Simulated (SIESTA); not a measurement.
## A series of single points on AlRu

System: AlRu (2 atoms in the cell).
Method: Kohn-Sham DFT of a periodic cell, PBEsol, PseudoDojo 0.4 standard, converted to PSML, no spin polarisation (SIESTA 5.4.2).

The 7 runs differ only in the geometry, by an even scaling of the cell at fixed fractional positions. The structure derives from an entry of the Crystallography Open Database.

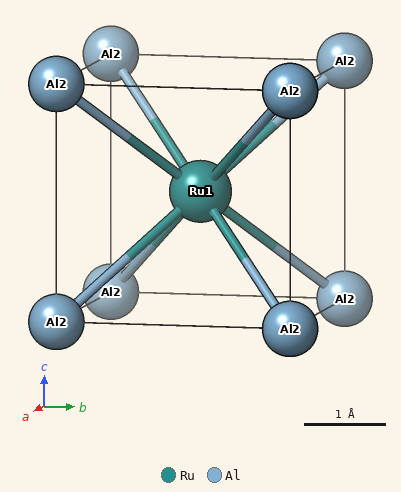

Figure 1. The structure of run 4 (ball-and-stick view of the cell of the calculation, seen slightly off an axis; atoms are numbered from 1 in the order of the input). An atom can appear more than once, as a periodic image.

### Input of run 4
```
SystemName                      AlRu
SystemLabel                     AlRu
NumberOfSpecies                 2
NumberOfAtoms                   2
%block ChemicalSpeciesLabel
  1  44 Ru
  2  13 Al
%endblock ChemicalSpeciesLabel

LatticeConstant                 1.0 Ang
%block LatticeVectors
     2.9916000000     0.0000000000     0.0000000000
     0.0000000000     2.9916000000     0.0000000000
     0.0000000000     0.0000000000     2.9916000000
%endblock LatticeVectors
AtomicCoordinatesFormat         Fractional
%block AtomicCoordinatesAndAtomicSpecies
     0.5000000000     0.5000000000     0.5000000000  1  Ru
     0.0000000000     0.0000000000     0.0000000000  2  Al
%endblock AtomicCoordinatesAndAtomicSpecies

%block kgrid.MonkhorstPack
    9   0   0  0.0
    0   9   0  0.0
    0   0   9  0.0
%endblock kgrid.MonkhorstPack
XC.Functional                   GGA
XC.Authors                      PBEsol
PAO.BasisSize                   DZP
PAO.EnergyShift                 0.003 Ry
Mesh.Cutoff                     800 Ry
OccupationFunction              FD
ElectronicTemperature           0.05 eV
MaxSCFIterations                120
SCF.MustConverge                false
SCF.Mixer.Method                Pulay
SCF.Mixer.Weight                0.25
SCF.Mixer.History               8
SCF.DM.Tolerance                5.0e-05
SCF.H.Tolerance                 1.0e-03 eV
WriteForces                     true
Charge.Mulliken                 end
%block PAO.Basis
  Ru 5
  n=4 0 2
    3.003 0.000
  n=5 0 2
    8.548 0.000
  n=4 1 2
    3.442 0.000
  n=5 1 1
    8.548
  n=4 2 2
    5.925 0.000
%endblock PAO.Basis
```

Command:
```bash
siesta < AlRu.fdf > AlRu.out 2>&1
```

Lattice vectors (Å) and fractional positions of run 4:
```
   2.991600    0.000000    0.000000
   0.000000    2.991600    0.000000
   0.000000    0.000000    2.991600
Ru  0.500000  0.500000  0.500000
Al  0.000000  0.000000  0.000000
```

Run 2 differs from it as follows:
```diff
-     2.9916000000     0.0000000000     0.0000000000
-     0.0000000000     2.9916000000     0.0000000000
-     0.0000000000     0.0000000000     2.9916000000
+     2.9511680166     0.0000000000     0.0000000000
+     0.0000000000     2.9511680166     0.0000000000
+     0.0000000000     0.0000000000     2.9511680166
```

### Results, with one run withheld

```tsv
run	volume per atom (Å³)	free energy per atom, from the lowest run given (meV)	pressure (GPa)
1	12.584	27.42	13.52
2	12.851	?	?
3	13.119	0.84	2.87
4	13.387	0.00	−1.74
5	13.655	6.41	−5.82
6	13.922	19.14	−9.35
7	14.190	37.53	−12.60
```

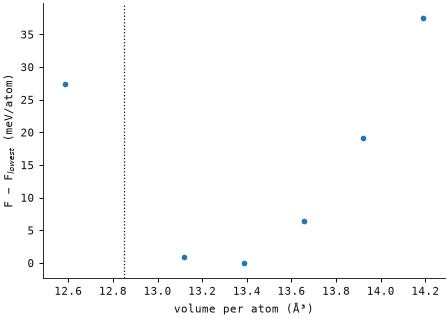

Figure 2. Free energy per atom of the runs given; the dotted line marks run 2.

Estimate the energy of run 2 from the others.

A cubic polynomial in V^(−2/3) (the Birch–Murnaghan form), fitted to the 6 runs given, misses them by at most 0.03 meV per atom. With x = V^(−2/3) − 0.17674 Å⁻², it reads F = 1.0685 − 2053.2 x + 6.4468e+05 x² + 1.3517e+06 x³ (meV per atom). At run 2 it gives 9.64 meV per atom, and the run itself gives 9.65. The slope of the fit gives a pressure −dF/dV of 7.87 GPa there, and the run prints 7.87 GPa. The fit has its minimum at 13.280 Å³ per atom, where V d²F/dV² gives 222 GPa: the bulk modulus at this level, since symmetry fixes the shape and the positions.

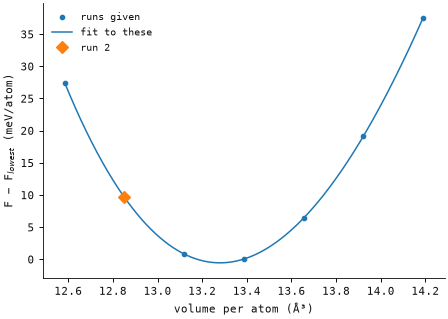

Figure 3. The fit and the withheld run.

### Some lines of the output (run 2)
```
[...]
outcell: Cell volume (Ang**3)        :     25.7029
stepf: Fermi-Dirac step function
siesta: Etot    =     -2809.428145
siesta: FreeEng =     -2809.435012
        iscf     Eharris(eV)        E_KS(eV)     FreeEng(eV)     dDmax    Ef(eV) dHmax(eV)
siesta: E_KS(eV) =            -2813.0279
siesta: E_KS - E_eggbox =     -2813.0279
siesta: Etot    =     -2813.027865
siesta: FreeEng =     -2813.042129
siesta:         Fermi =      -7.161930
siesta: Cell volume =         25.702881 Ang**3
    Orbital volume contribution        =           3.220435 eV
```

Notes: Points of doubt noted for this run: mulliken charges of long orbitals. With a small basis of atomic orbitals these values can differ much from converged plane-wave results.

Time and hardware: 7 timed runs behind this (PBEsol single point; inputs of 2 atoms) took 4.6 to 5.8 min of wall time each (median 5.2 min), on one thread of Arm Neoverse N1. Launch command of the longest: `siesta AlRu.fdf > AlRu.out 2>&1`. The hosts were shared, so the times are rough.
